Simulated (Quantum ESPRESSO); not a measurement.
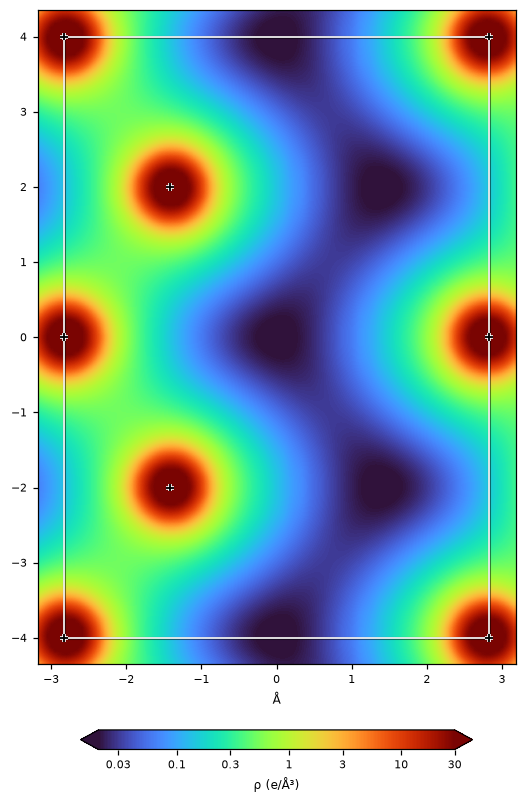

The valence pseudo-density on a plane through atoms (crosses mark nuclei in the plane).

Theory: Kohn-Sham DFT of a periodic cell, PBEsol, GBRV 1.5 PBEsol (Quantum ESPRESSO 7.5).

Candidates:
A. Ge, a = 5.66 Å, b = 5.66 Å, c = 5.66 Å, α = 90.00°, β = 90.00°, γ = 90.00°. Space group Fd-3m.
B. HfTe2, a = 3.99 Å, b = 3.99 Å, c = 7.03 Å, α = 90.00°, β = 90.00°, γ = 120.00°. Space group P-3m1; a structure from a database of computed crystals, not necessarily the ambient phase; computed pressure about −2 GPa in this cell.
C. CuI, a = 6.06 Å, b = 6.06 Å, c = 6.06 Å, α = 90.00°, β = 90.00°, γ = 90.00°. Space group F-43m; computed pressure about −3 GPa in this cell.

Which system is this?

Answer. Candidate A: Ge on the (110) plane of the conventional cell, which holds Ge. Ge–Ge (2.45 Å): ρ is about 0.51 e/Å³ halfway.

Timing: 3 timed runs behind this (PBEsol single point; inputs of 2 to 3 atoms) took 15 to 44 s of wall time each, on 2 MPI ranks of Arm Neoverse V2 or Intel Xeon Platinum 8259CL (Skylake/Cascade Lake). The hosts were shared with other jobs, which can slow a run.
